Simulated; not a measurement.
System: vacancy (removed P) in InGaP₂.

Structure:
```xyz
4
Lattice="2.0267 1.1701 6.6453 -2.0267 1.1701 6.6453 0.0000 -2.3402 6.6453" Properties=species:S:1:pos:R:3 pbc="T T T"
In    0.0000    0.0000    9.9779
Ga    0.0000    0.0000    0.0040
P     0.0000    0.0000    2.3823
P     0.0000    0.0000   12.5556
```

Calculation: charge states of a point defect in a periodic supercell, each relaxed, energies over the elements' standard states with the Fermi level at the host's valence band top, point-charge and potential alignment terms added, no band filling term, levels over that top; plane waves with PAW datasets; energies extrapolated to zero smearing. Level: PBE, allowed.

- host atoms in supercell: 28
- wave cutoff: 420 eV
- k mesh: 2×2×2
- occupations: Gaussian
- smearing width: 0.01 eV
- k shift: (0.5, 0.5, 0.5) (mesh steps)
- start displacement: 0.05 Å
- defect kind: vacancy
- removed element: P
- defect place: (0.1195, 0.1195, 0.1195) (fraction of the host cell vector)
- host gap: 0.534 eV
- static dielectric xx yy zz: (14.53, 14.53, 14.09)

Predict the formation energy of each charge state against the Fermi level.

Of the charges run, +1 is the lowest at every Fermi level in the gap, so no transition level between them lies inside it. Of the charges run, the lowest is +1 at the valence band top, +1 at mid-gap and +1 at the conduction band bottom, 0.53 eV higher. With the Fermi level at mid-gap the formation energy is 1.7 eV against the elements' standard states.

```
charge  formation energy with the Fermi level at the valence band top (eV)
    +3                                                                2.72
    +2                                                                2.28
    +1                                                                1.48
     0                                                                2.11
```

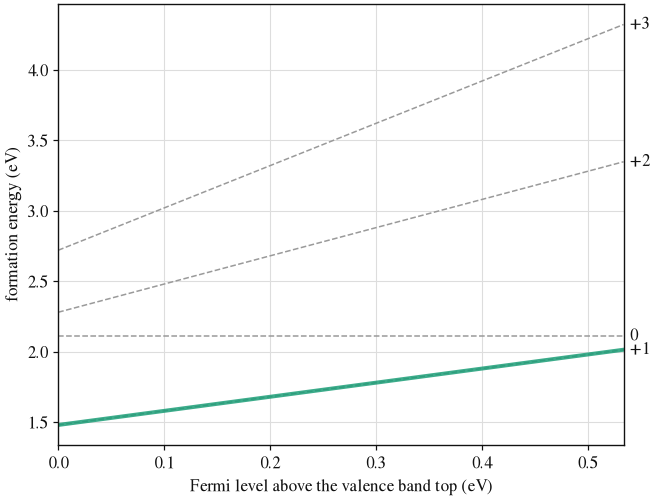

The thick line follows the lowest charge state; the axis spans the host's computed gap.

Caveats: a crossing between the sampled k points may be missed; bands overlap; charged cell in a neutralising background; coarse k mesh; potential alignment in doubt; random start near the defect, other minima possible; small supercell; starting moments lost.

Wall-clock times: PBE single point (28 atoms), 4.3 s on 4 threads of AMD EPYC 9R45 (Zen 5); PBE relaxation (4 runs, 27 atoms), 88 s to 13 min each on 4 threads of Arm Neoverse V1. Launch command: `dft run input.yaml --threads 4 --pin off --max-ram 10240MiB --backend cpu --events-out ev --progress --plain --runs-dir out`. Each time covers all that its run computed. The machines were shared with other jobs. The program was a development build.
